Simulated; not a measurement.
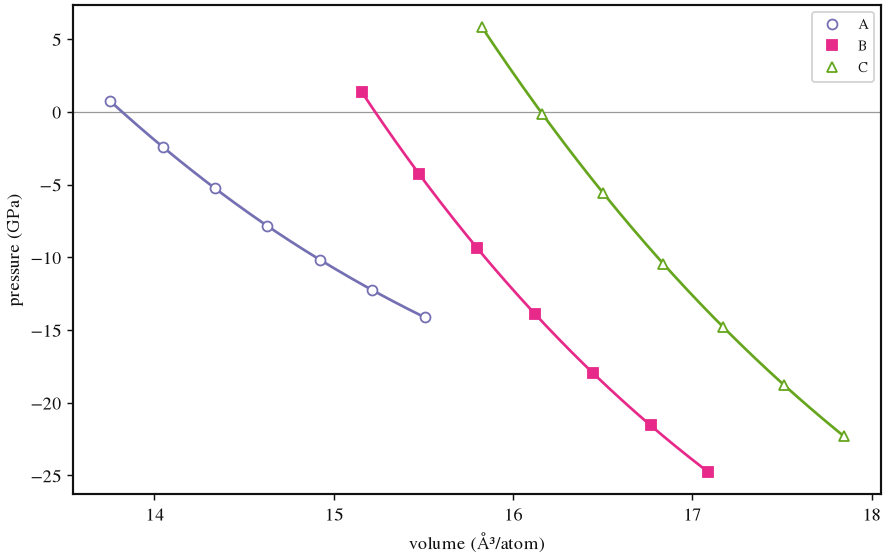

The picture above shows the pressure against volume, with one curve for each compound, for TaRu, TaW and TiSi (all in space group Cmmm (No. 65)). The labels are replaced by letters.

Computed with an electronic-structure code: all-electron LAPW DFT, no spin polarisation; energies at scaled volumes of the given cell, shape and fractions fixed, counted from the fit's minimum, third-order Birch-Murnaghan fit. Level: LDA.

- occupations: Fermi–Dirac
- smearing width: 0.05 eV
- potentials: all electron LAPW, scalar relativistic

### Which letter stands for which compound?

A: TiSi; B: TaRu; C: TaW.

Keep in mind: the atomic fractions, and in a volume scan the shape, are frozen while scaling, which makes layered, chain and framework solids too stiff.

Time and hardware: 3 timed runs behind this (LDA equation of state; inputs of 2 atoms) took 76 s to 7.5 min of wall time each, on one thread of various Intel Xeon processors. The hosts were shared with other jobs. The program was a development build.
